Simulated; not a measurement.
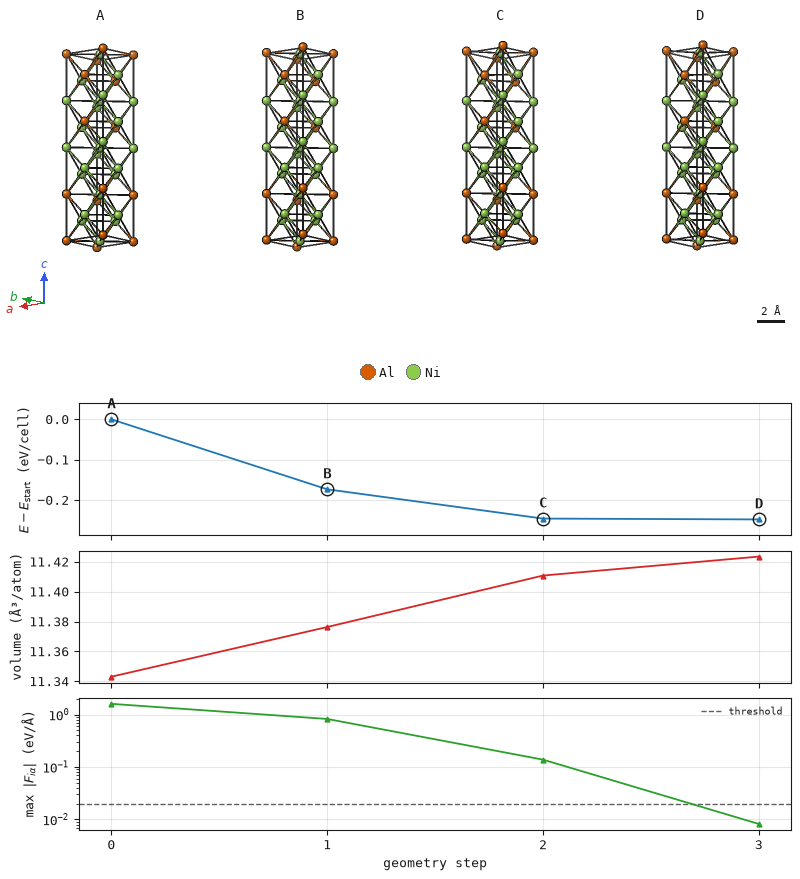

Frames of a relaxation of an interface cell of composition AlNi$_{3}$, marked on the history of the run. The picture is a ball-and-stick view of the cell of the calculation, seen from a free direction.

Case: antiphase boundary on (0 0 1), shift by [0.5, 0, 0.5] of the cube.

Method: DFT PBE, scalar-relativistic, plane waves, PAW. Settings: plane-wave cutoff 420 eV; k-point mesh 10 × 10 × 3; occupations gaussian; smearing width 0.1 eV; collinear spin; cell relaxed at fixed a, b, alpha, beta, gamma; force threshold 0.02 eV/Å; at most 45 steps.

What happens along the run?

The run was cut off at its time limit before it had confirmed the relaxation, so the last structure need not be the relaxed one. The largest moves relative to the cell, 0.14 Å, are those of Al atoms. By element the largest moves are Al 0.14 Å, Ni 0.08 Å. The volume changes by +0.7 %, with a = b unchanged at 3.567 Å, c 14.267 → 14.368 Å (+0.7 %). Near-neighbour distances that change, for instance: Al–Al 2.522 → 2.740 Å, Al–Ni 2.522 → 2.649 Å, Al–Ni 2.522 → 2.467 Å, Ni–Ni 2.522 → 2.576 Å. Over 3 geometry steps the energy falls by 0.248 eV per cell of the calculation. The largest force component goes from 1.6 to 0.0082 eV/Å. Pressure: 0.62 GPa at the start and −0.56 GPa at the end. Cost: 23 min on 4 threads of AMD EPYC 7571, with other jobs on the host, peak memory 2.6 GiB. From step 0 to 1: Al atoms move most (0.06 Å), volume +0.3 %, energy −0.173 eV per cell of the calculation. From step 1 to 2: Al atoms move most (0.07 Å), volume +0.3 %, energy −72.4 meV per cell of the calculation. From step 2 to 3: volume +0.1 %, energy −2.1 meV per cell of the calculation.

```csv
step,"E − E(0), meV/atom","largest force component, eV/Å","pressure, GPa","volume, Å³/atom"
0,0.00,1.6016,0.62,11.343
1,-10.83,0.8251,-0.02,11.376
2,-15.36,0.1382,-0.43,11.411
3,-15.49,0.0082,-0.56,11.423
```
